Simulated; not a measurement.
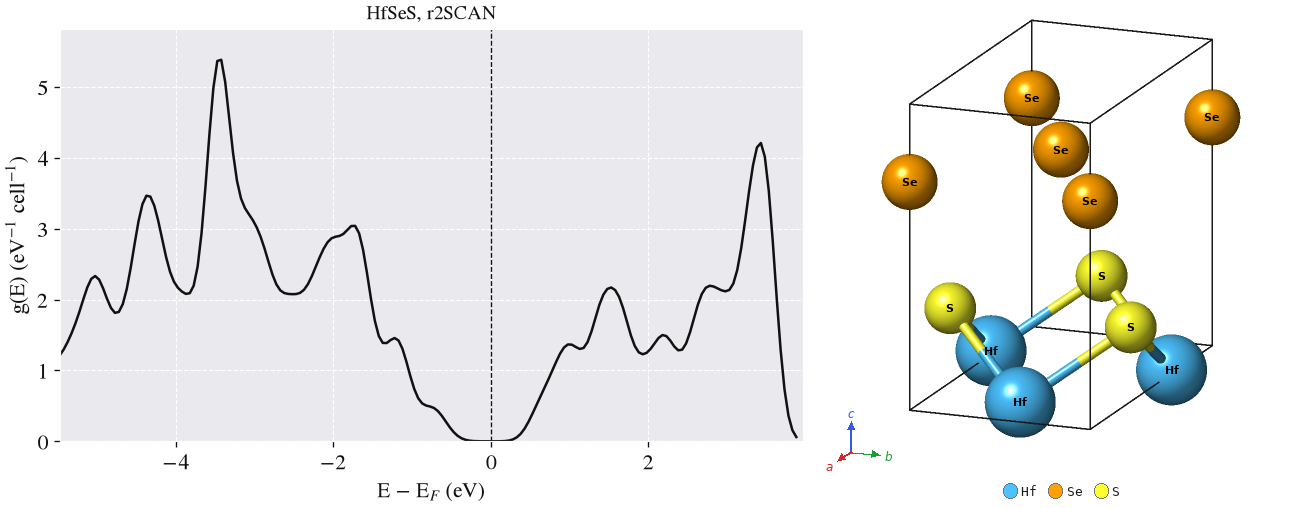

Density of states of HfSeS, space group Cm, 3 atoms in the cell, uniaxial (y) strain −0.7%, beside the structure. Method: DFT, r2SCAN, plane waves, PAW, no spin polarisation, 12×12×4 k mesh, 500 eV cutoff. Energies are counted from the Fermi level, put mid-gap where there is a gap. The curve is built from the levels of the k mesh with Gaussians 0.3 eV wide, which also blur the band edges.

There is a gap; over the k points computed it is 0.95 eV (indirect; the smallest direct gap is 1.87 eV). Within the window shown, the tallest peak of the filled states lies 2.9 eV under the valence-band top, at about 5.4 states per eV and cell.

Spin-orbit coupling is left out, which matters for Hf.

Timing: the r2SCAN single point behind this (3 atoms in its input) took 22 s (wall time) on 4 threads of Arm Neoverse V1. The host was shared, and the program was a development build.
